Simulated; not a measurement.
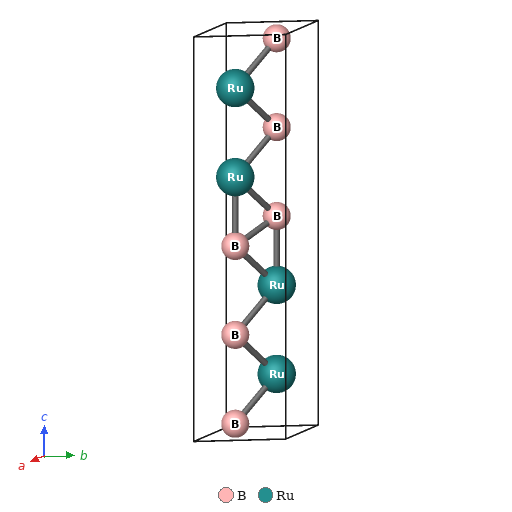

System: B₃Ru₂, space group P6_3/mmc (No. 194). The picture shows the conventional cell.

Input of the run:
```
crystal:
  lattice:
    - [2.91780608, 0.0, 0.0]
    - [-1.45890304, 2.5268941886, 0.0]
    - [0.0, 0.0, 12.8271964428]
  atoms:
    - { symbol: B, position: [0.3333333333, 0.6666666667, 0.9695984004] }
    - { symbol: B, position: [0.6666666667, 0.3333333333, 0.4695984004] }
    - { symbol: B, position: [0.3333333333, 0.6666666667, 0.5304015996] }
    - { symbol: B, position: [0.6666666667, 0.3333333333, 0.0304015996] }
    - { symbol: B, position: [0.3333333333, 0.6666666667, 0.75] }
    - { symbol: B, position: [0.6666666667, 0.3333333333, 0.25] }
    - { symbol: Ru, position: [0.3333333333, 0.6666666667, 0.1399313054] }
    - { symbol: Ru, position: [0.6666666667, 0.3333333333, 0.6399313054] }
    - { symbol: Ru, position: [0.3333333333, 0.6666666667, 0.3600686946] }
    - { symbol: Ru, position: [0.6666666667, 0.3333333333, 0.8600686946] }
basis:
  ecutwfc: 420
kpoints:
  mp_grid: { grid: [12, 12, 4] }
hamiltonian:
  xc: pbe
scf:
  occupations: { method: fermi_dirac, width: 0.15 }
output:
  eigenvalues: true
phonons:
  method: dfpt
  eigenvectors: true
```

Launched with:
```bash
dft run input.yaml --threads 1 --pin off --max-ram 2560MiB --backend cpu --events-out ev --progress --plain --runs-dir out
```

Method: harmonic phonon frequencies at the zone centre with atoms at rest in the given cell, without the long-range term of polar modes, the three translations left out, imaginary frequencies are negative; plane waves with PAW datasets, Γ-centred k mesh. Level: PBE, no spin polarisation.

| setting | value |
| --- | --- |
| wave cutoff | 420 eV |
| k mesh | 12×12×4 |
| occupations | Fermi–Dirac |
| smearing width | 0.15 eV |
| pressure | 0 GPa |
| phonon method | linear response |

Describe the result: the zone-centre optical phonon frequencies (the three acoustic modes are left out).

No frequency is imaginary, so the structure is stable to these displacements (zone-boundary modes weren't tested here). The highest mode lies at 706.2 cm⁻¹.

| frequency (cm⁻¹) |
| --- |
| 118.9 |
| 118.9 |
| 119.5 |
| 119.5 |
| 183.3 |
| 183.3 |
| 220.1 |
| 222.3 |
| 305.0 |
| 417.7 |
| 417.7 |
| 447.6 |
| 447.6 |
| 505.8 |
| 505.8 |
| 528.9 |
| 528.9 |
| 561.3 |
| 569.4 |
| 667.4 |
| 667.4 |
| 670.3 |
| 670.3 |
| 671.2 |
| 681.8 |
| 698.6 |
| 706.2 |

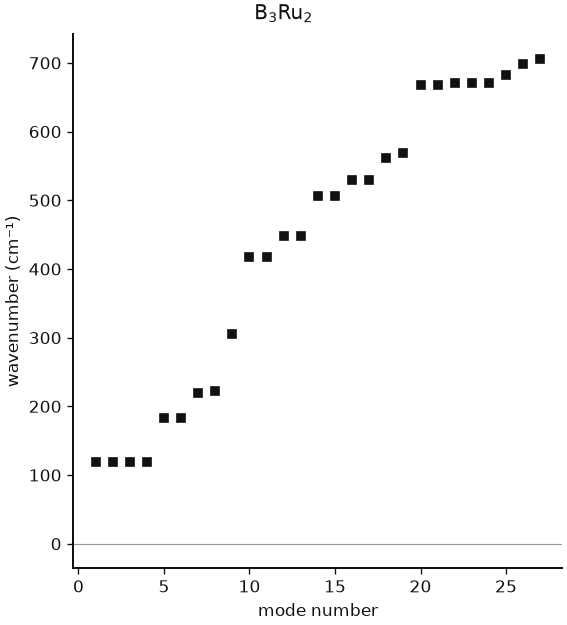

Limits of the calculation: metal sensitive to the k mesh.

The PBE phonon run behind this took 12 min on one thread of Intel Xeon 6975P-C (Granite Rapids), with a peak memory of 2.1 GiB. The host was shared with other jobs. The program was a development build.
